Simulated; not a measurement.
System: ZrCl₂ (a slab or sheet, periodic in two directions).

Starting cell:
```xyz
3
Lattice="3.3764 0.0000 0.0000 -1.6882 2.9241 0.0000 0.0000 0.0000 32.8469" Properties=species:S:1:pos:R:3 pbc="T T T"
Cl    0.0000    1.9494   14.7042
Zr    1.6882    0.9747   16.4234
Cl    0.0000    1.9494   18.1427
```

How it was computed, with an electronic-structure code: a free-standing sheet under strain in its plane, atoms relaxed at each strain, energy counts from the given unstrained cell, the sheet is isolated along c, plane waves with PAW datasets, Γ-centred k mesh. Level: PBE with D3(BJ), no spin polarisation.

```
       setting     value
   wave cutoff    420 eV
        k mesh     9×9×1
   occupations  Gaussian
smearing width   0.02 eV
      boundary  isolated
   strain kind   along x
```

What does the calculation give for the energy change against strain? The strain takes the values −2, 0, 2, 5 %.

The energy rises on both sides of the starting structure, which is therefore the lowest of these points. The energy change is 11.30 meV/cell at strain −2 % and 59.48 meV/cell at 5 %; the lowest computed point is at strain 0 % (0.00 meV/cell), and no other minimum shows among the points.

```csv
strain (%),energy change (meV/cell)
-2,11.30
0,0.00
2,10.22
5,59.48
```

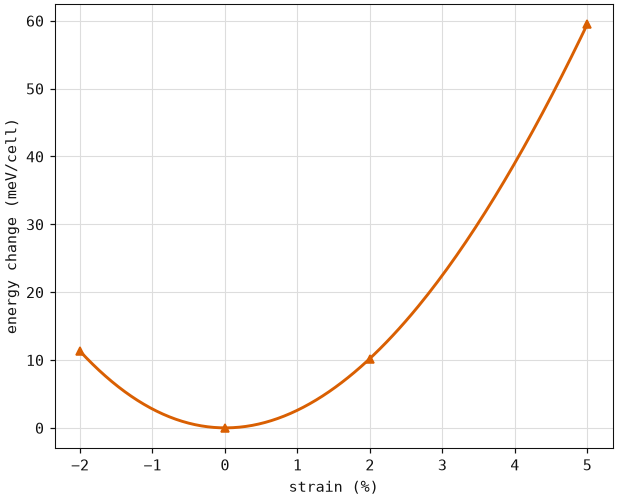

Caveats: odd k mesh can miss points on the zone edge; structure snapped to symmetry.

Wall times with 3 atoms in the input: PBE+D3(BJ) cell relaxation, 31 s; PBE+D3(BJ) relaxation (3 runs), 54 to 63 s each. They ran on one thread (processor not recorded). The times give a sense of scale, and aren't a controlled comparison. The program was a development build.
